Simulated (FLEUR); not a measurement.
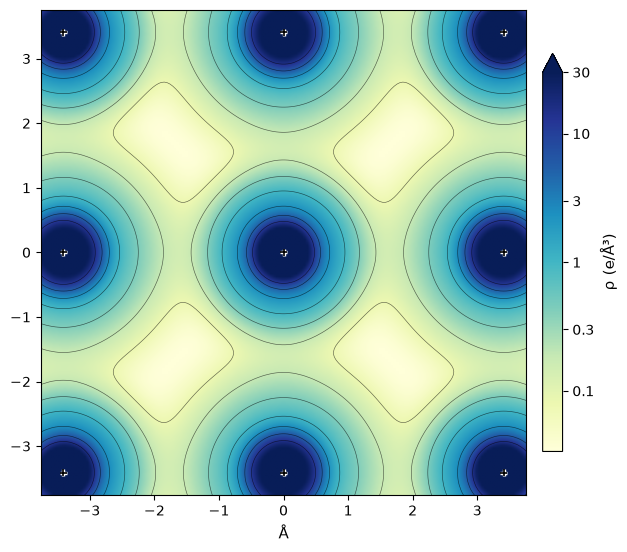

The electron density on a plane through atoms (crosses mark nuclei in the plane).

The calculation used FLEUR MaX-R8.1 (later development tree), Kohn-Sham DFT of a periodic cell, r2SCAN, all-electron.

Candidates:
A. SiO2, a = 4.23 Å, b = 4.23 Å, c = 2.69 Å, α = 90.00°, β = 90.00°, γ = 90.00°. Space group P4₂/mnm; a cell that goes back to a database of computed crystals (as listed there, or changed since), not necessarily the ambient phase.
B. BaTe, a = 6.82 Å, b = 6.82 Å, c = 6.82 Å, α = 90.00°, β = 90.00°, γ = 90.00°. Space group Fm-3m.

### Which system is this?

Candidate B: BaTe on the (001) plane of the conventional cell, which holds Ba and Te. Ba–Te (3.41 Å): ρ is about 0.15 e/Å³ halfway.

Of two timed runs behind this (r2SCAN band structure), the shorter took 1.9 min of wall time and the longer 2.9 min, on 1 to 4 threads or MPI ranks of AMD EPYC 7571 or Intel Xeon 6975P-C (Granite Rapids). Shared hosts.
